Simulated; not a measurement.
Start from this file.

```yaml
crystal:
  lattice:
    - [2.99012, 0.00000, 0.00000]
    - [-1.49506, 2.58952, 0.00000]
    - [0.00000, 0.00000, 18.44669]
  atoms:
    - { symbol: Cr, position: [0.66667, 0.33333, 0.83333] }
    - { symbol: Ag, position: [0.00000, 0.00000, 0.00000] }
    - { symbol: O, position: [0.33333, 0.66667, 0.77923] }
    - { symbol: O, position: [0.00000, 0.00000, 0.88743] }
    - { symbol: Cr, position: [0.33333, 0.66667, 0.16667] }
    - { symbol: Ag, position: [0.66667, 0.33333, 0.33333] }
    - { symbol: O, position: [0.00000, 0.00000, 0.11257] }
    - { symbol: O, position: [0.66667, 0.33333, 0.22077] }
    - { symbol: Cr, position: [0.00000, 0.00000, 0.50000] }
    - { symbol: Ag, position: [0.33333, 0.66667, 0.66667] }
    - { symbol: O, position: [0.66667, 0.33333, 0.44590] }
    - { symbol: O, position: [0.33333, 0.66667, 0.55410] }
```

Give a crystallographic description of this input.

The stoichiometry is CrAgO$_{2}$. The symmetry is that of R-3m (No. 166), on a rhombohedral (trigonal R) lattice. It adopts the structure known as delafossite (3R) type. In the cell are 3 Cr, 3 Ag, 6 O, which makes 3 formula units. The Cr atoms are each bonded to six O in a distorted octahedral arrangement at 1.99 Å. Each Ag atom is coordinated by two O in a linear arrangement at 2.08 Å. The neighbours of O are three Cr and one Ag in a distorted tetrahedral arrangement (1.99 Å to Cr, 2.08 Å to Ag). Not all metal-metal contacts are counted. The bonds build a three-dimensional framework.

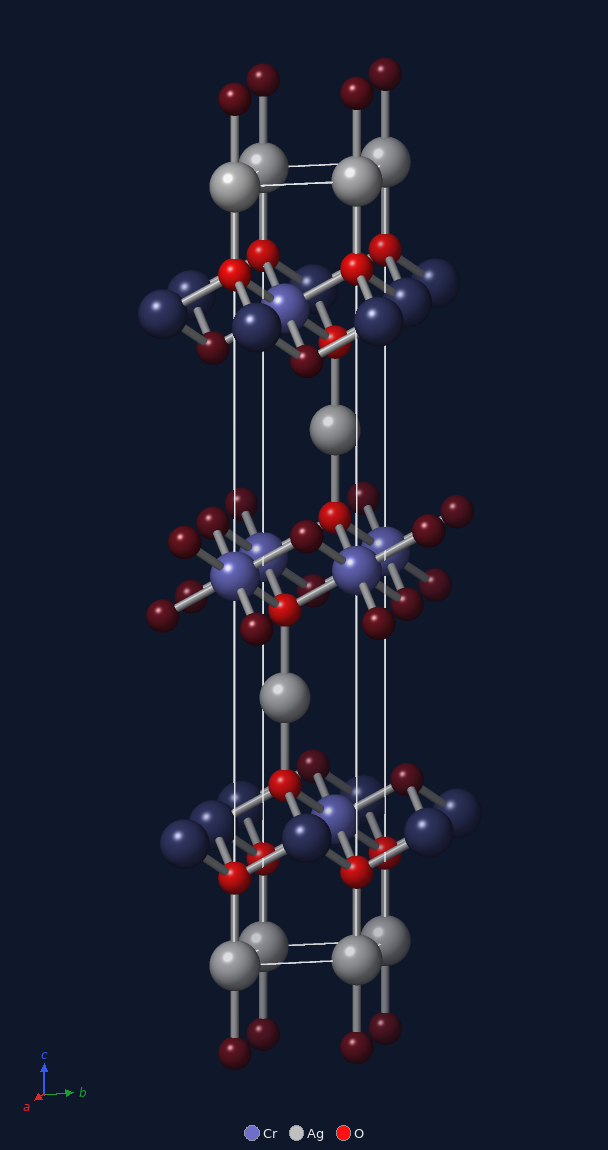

Crystal structure, ball-and-stick style, seen slightly off an axis. The frame is the conventional unit cell; atoms at its boundary are shown with their periodic copies. Bonded atoms from the next cells complete the picture, in fainter colours. Colours: chromium blue, silver light grey, oxygen red.

The structure was taken from a structure as deposited in the Crystallography Open Database. Earlier steps of the study, as a rule a relaxation of our own, may have changed the cell and positions, so they can lie some per cent off the listed ones. It was set up as input for a calculation with the program.
